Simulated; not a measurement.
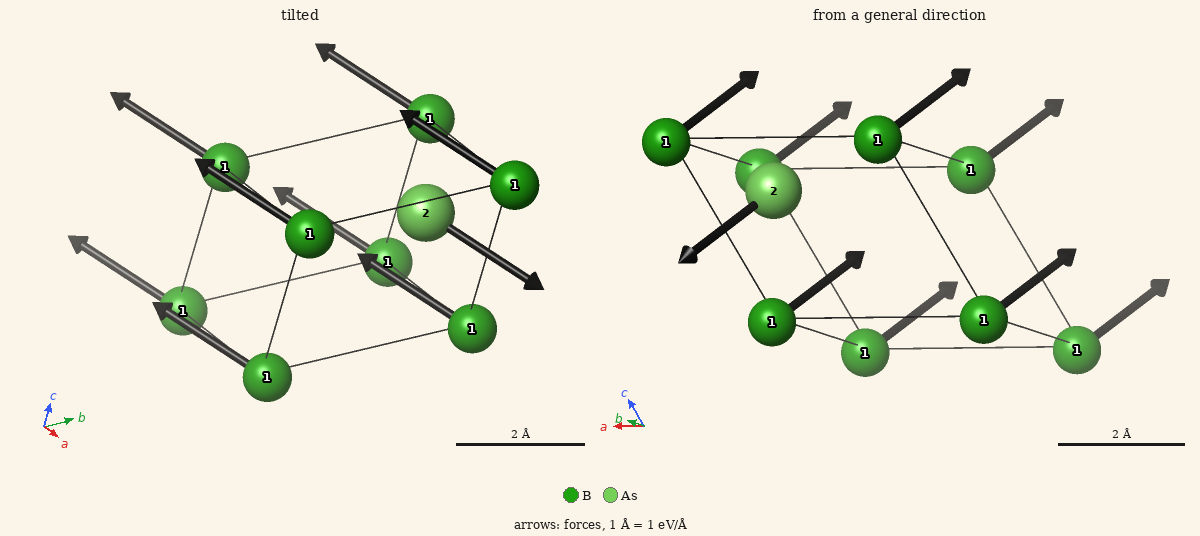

Shown here is a spheres-only view of the crystal, taken slightly off an axis and from a general direction. The simulation cell is outlined; an atom on or near a face, edge or corner is repeated at each equivalent position. The arrows are the computed forces on the atoms.

System: BAs. All computed values are from DFT r2SCAN, scalar-relativistic, plane waves, PAW. Settings: plane waves to 500 eV, a 10×10×10 sampling of the Brillouin zone, Gaussian smearing of 0.05 eV, no spin polarisation.

Are the atoms in equilibrium?

Answer. No. The atoms still feel forces of up to about 1.9 eV/Å, far above a usual threshold of 0.01 to 0.03 eV/Å.

Where is the maximum force, and how large is it?

Answer. B1 and As2, about 1.9 eV/Å.

The model was built from a structure as deposited in the Crystallography Open Database. The cell was then strained or its atoms displaced on purpose. The program was used for an electronic-structure calculation on it.

Run time: the r2SCAN single point behind this (2 atoms in its input) took 24 s of wall time on one thread of Intel Xeon at 2.5 GHz (Skylake/Cascade Lake), with a peak memory of 0.46 GiB. The host was shared, so the time is rough. The program was a development build.
